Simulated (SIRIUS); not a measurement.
System: WN$_{2}$, space group P-6m2 (No. 187), 3 atoms in the cell. The cell is scaled at fixed shape and fractional positions. At 9.39 Å³/atom, a = 2.897 Å, c = 3.875 Å (hexagonal axes). Level of theory: LDA, all-electron FP-LAPW, no spin polarisation, no spin-orbit coupling, 10×10×7 k mesh, Fermi-Dirac smearing of 0.05 eV; code SIRIUS 7.12.0.

At 9.39 Å³/atom the direct gaps are 2.57 eV (Γ) and 5.55 eV (M).

### How does each gap move from 9.00 Å³/atom to 9.58 Å³/atom?

Γ falls by 0.19 eV and M falls by 0.43 eV. Straight lines against ln V have slopes of −3.0 eV at Γ and −6.9 eV at M.

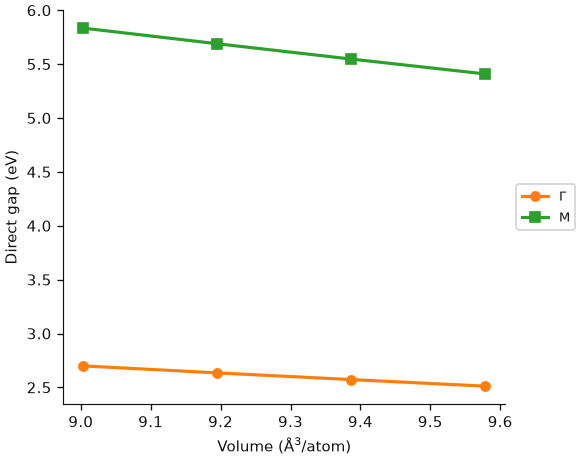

Direct gap at each named k point.

| volume | Γ (eV) | M (eV) |
| --- | --- | --- |
| 9.00 Å³/atom | 2.70 | 5.83 |
| 9.20 Å³/atom | 2.63 | 5.69 |
| 9.39 Å³/atom | 2.57 | 5.55 |
| 9.58 Å³/atom | 2.51 | 5.41 |

The smallest gap over all k points computed is 1.68, 1.65, 1.62 and 1.59 eV in turn; it lies up to 1.02 eV under the lowest value plotted. Spin-orbit coupling is left out, which matters for W. LDA, GGA and most meta-GGA functionals understate gaps. The cell comes from a database of computed structures, and whether it is the stable form of this composition wasn't checked. The mesh misses K and H, where a smaller gap can lie.

Cost: 4 timed runs behind this (LDA equation of state; inputs of 3 atoms) took 4.7 to 5.5 min of wall time each, on 2 threads of Intel Xeon Platinum 8175M (Skylake/Cascade Lake). The hosts were shared, so the times are rough.
